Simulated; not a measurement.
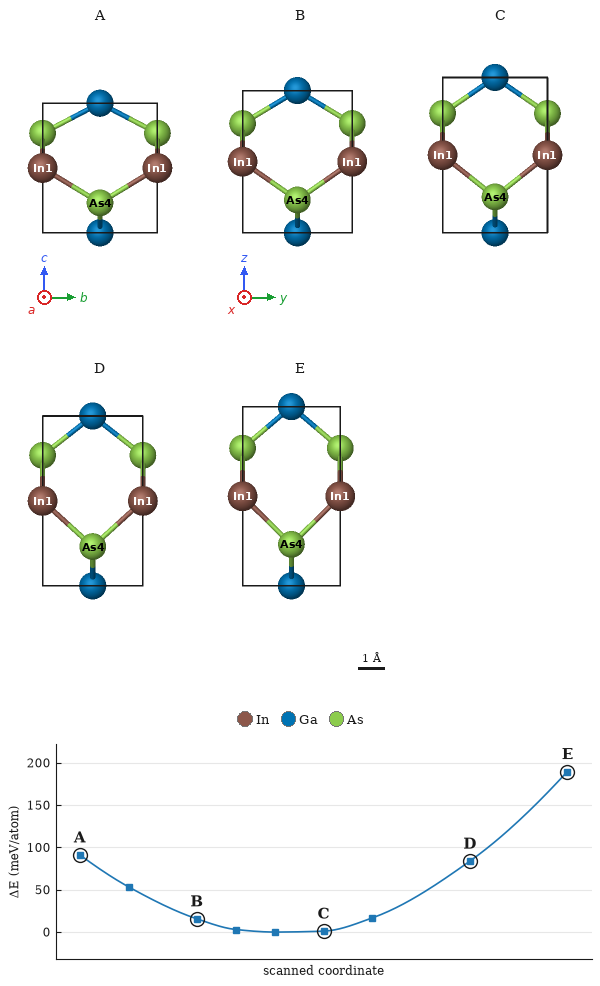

A scan of a crystal of InGaAs₂ (P-4m2) along one coordinate. x, y and z are the Cartesian axes of the input. A ball-and-stick model of the cell of the calculation, seen along the a axis.

Level of theory: DFT PBE, scalar-relativistic, plane waves, PAW. (plane-wave cutoff 420 eV; k-point mesh 12 × 12 × 10; occupations cold; smearing width 0.1 eV; no spin polarisation). Energies (free energies at the smearing named) are counted from the cell as listed in its source, which wasn't relaxed.

**Which coordinate changes from frame to frame?**

The ratio of the cell's length along z to its lengths across, counted as 1 for the reference, is changed at fixed volume (a c/a path), with the atoms kept at their fractional coordinates. In the frames the relative ratio is 0.80 (A), 0.92 (B), 1.05 (C), 1.20 (D), 1.30 (E). Of the computed points the lowest is at the relative ratio 1.00, 0.0 meV/atom. The distortion keeps the space group P-4m2. At the relative ratio 1.30 the cell of the drawing goes a 4.225 → 3.871 Å, b 4.225 → 3.871 Å, c 5.962 → 7.102 Å.

Cost: 9 of the runs behind this (PBE single point; inputs of 4 atoms) took 28 to 60 s of wall time each (median 36 s), on one thread of Intel Xeon Platinum 8488C (Sapphire Rapids). The hosts were shared, and the program was a development build.
